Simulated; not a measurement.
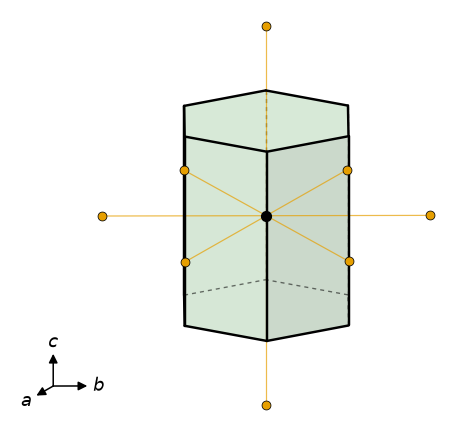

Crystal: GeO2, coordinates from a relaxation at a target pressure of 25 GPa with DFT PBE, scalar-relativistic, plane waves, PAW. The Wigner–Seitz cell of the crystal's lattice, with lines to the lattice points that define its faces. All values are computed from the atomic coordinates in the standard setting (tolerance 0.002 Å).

a = 4.411 Å, b = 4.411 Å, c = 5.385 Å, α = 90.00°, β = 90.00°, γ = 120.00°; space group P3_121 (No. 152).

**Which of Fedorov's five parallelohedra is it?**

A hexagonal prism: 8 faces (6 with 4 edges, 2 with 6 edges), 18 edges, 12 vertices. Its volume is that of the primitive cell, 90.7 Å³.

**Which lattice vectors do the faces bisect?**

```json
{"example": "a + b", "length (Å)": "4.41", "faces": "6", "edges of each": "4", "area (Å²)": "13.7"}
{"example": "c", "length (Å)": "5.38", "faces": "2", "edges of each": "6", "area (Å²)": "16.9"}
```

Cost: the run behind this (9 atoms in its input) took 45 s (wall time) on 2 threads of Arm Neoverse V2, with a peak memory of 0.38 GiB. The host was shared, and the program was a development build.
